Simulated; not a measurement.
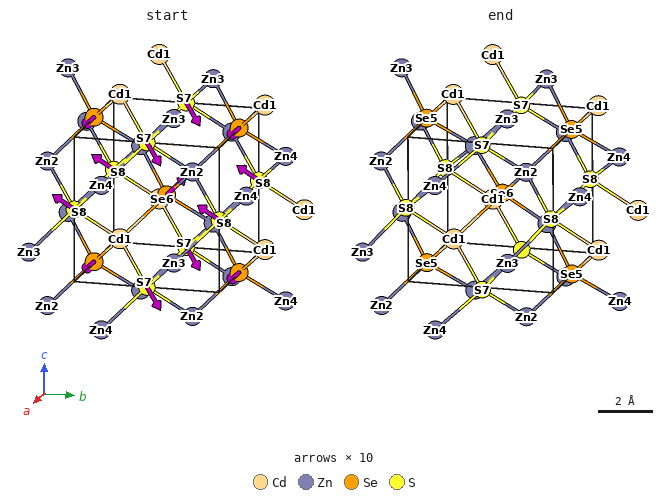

The structure of solid Zn₃CdSe₂S₂ (set up in Cmm2) before (left) and after (right) a relaxation, at one scale. The purple arrows give the displacements (the part carried along by the change of the cell is left out), magnified 10 times.

The picture is a ball-and-stick view of the cell of the calculation, seen slightly off an axis.

Case: 1 of 4 Zn sites taken by Cd, cell and atoms relaxed.

Level of theory: DFT PBEsol, scalar-relativistic, plane waves, PAW.

The input:
```yaml
crystal:
  lattice:
    - [0.0, 0.0, 5.6084150043]
    - [-3.9662659877, 3.9662659877, 0.0]
    - [-3.9662659877, -3.9662659877, 0.0]
  atoms:
    - { symbol: Cd, position: [0.7630865347, 0.25, 0.25] }
    - { symbol: Zn, position: [0.7630865347, 0.75, 0.75] }
    - { symbol: Zn, position: [0.2369134653, 0.75, 0.25] }
    - { symbol: Zn, position: [0.2369134653, 0.25, 0.75] }
    - { symbol: Se, position: [0.5, 0.0, 0.0] }
    - { symbol: Se, position: [0.5, 0.5, 0.5] }
    - { symbol: S, position: [0.0, 0.5, 0.0] }
    - { symbol: S, position: [0.0, 0.0, 0.5] }
basis:
  ecutwfc: 420
kpoints:
  mp_grid: { grid: [6, 6, 6] }
hamiltonian:
  xc: pbesol
scf:
  occupations: { method: gaussian, width: 0.02 }
output:
  forces: true
  stress: true
  eigenvalues: true
relax:
  adjacent_minimum: "off"
  f_tol: 0.015
  max_steps: 60
  cell: { stress_tol: 0.15 }
```

Run as
```bash
dft run input.yaml --threads 1 --pin off --max-ram 2560MiB --backend cpu --events-out ev --progress --plain --runs-dir out
```

Q: What changed between the two?

A: The run was cut off at its time limit before it had confirmed the relaxation, so the last structure need not be the relaxed one. Over 3 geometry steps the energy falls by 40.6 meV per atom. Largest force component: 1.3 eV/Å at the start, 0.012 eV/Å at the end. Pressure: 0.85 GPa at the start and 0.03 GPa at the end. The largest moves relative to the cell, 0.12 Å, are those of S7 and S8. S7 goes along [1 1 −1]. By element the largest moves are S 0.12 Å, Se 0.11 Å, Cd 0.01 Å. Zn stays in place. The volume changes by −0.1 %, with a 5.608 → 5.607 Å (0.0 %), b = c 5.609 → 5.608 Å (0.0 %), α 90.0° → 90.4°. Among the contacts that change: Cd1–S7 2.387 → 2.505 Å, Cd1–Se5 2.472 → 2.582 Å, Zn2–S7 2.387 → 2.343 Å, Zn3–Se5 2.472 → 2.434 Å. Bond angles that change, for instance: Se5–Zn2–Se6 106.7° → 101.4°, Se5–Zn4–S8 109.4° → 104.3°, S7–Zn2–S8 112.4° → 107.4°. The space group stays Cmm2 (No. 35).

The PBEsol cell relaxation behind this (8 atoms in its input) was stopped at its time limit after 7.3 min of wall time on one thread of AMD EPYC 7R43 (Zen 3), with a peak memory of 0.73 GiB. The host was shared with other jobs. The program was a development build.
